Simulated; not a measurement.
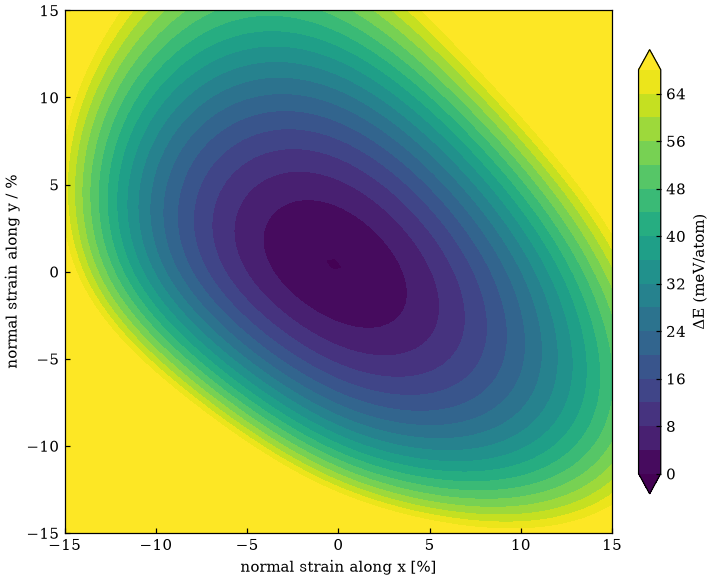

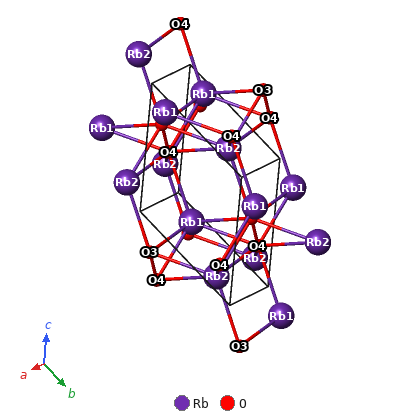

Energy landscape of RbO (Immm, No. 71; 4 atoms in the cell). The energy is mapped over two homogeneous strains (x along [1 0 0], y along [0 1 0], z along [0 0 1] of the conventional cell). The first coordinate is: normal strain along x; the second: normal strain along y. Relaxed at each point: the atoms inside the fixed cell. Grid: 5 × 5 points. Points are written as (first, second). All energies are given in meV/atom relative to the lowest grid point. All numbers below come from an electronic-structure code, DFT PBEsol, scalar-relativistic, plane waves, PAW. Settings: cutoff 520 eV, k-mesh 8×8×8, methfessel-paxton smearing 0.2 eV, no spin polarisation.

In the figure: filled contours, one colour for all values above the top of the scale. Between grid points the surface is interpolated. The second picture is the structure at the lowest point

Describe this landscape.

Answer. The lowest grid point is at (0.0 %, 0.0 %). It is the only kind of minimum in the scanned range. The highest grid point, (−15.0 %, −15.0 %), lies 313 meV/atom above the lowest. Round the minimum the valley is somewhat tilted: raising normal strain along x shifts the best value of normal strain along y downwards (coupling k₁₂/√(k₁₁k₂₂) about 0.4). The gap on the k-mesh is 1.8 eV at the lowest point and runs from 1.1 to 2.4 eV over the map.

The values on the grid:

| normal strain along y ↓, normal strain along x → | −15.0 | −7.5 | 0.0 | 7.5 | 15.0 |
| --- | --- | --- | --- | --- | --- |
| 15.0 | 92 | 50 | 50 | 86 | 149 |
| 7.5 | 68 | 21 | 16 | 44 | 98 |
| 0.0 | 75 | 18 | 0 | 16 | 59 |
| −7.5 | 146 | 64 | 23 | 21 | 48 |
| −15.0 | 313 | 181 | 101 | 72 | 80 |

Each point was launched as `dft run input.yaml --threads 1 --pin off --max-ram 2048MiB --backend cpu --events-out ev --progress --plain --runs-dir out`. Time for the 25 points that were run: 26 min on 1 thread of Arm Neoverse V1, on a shared host.
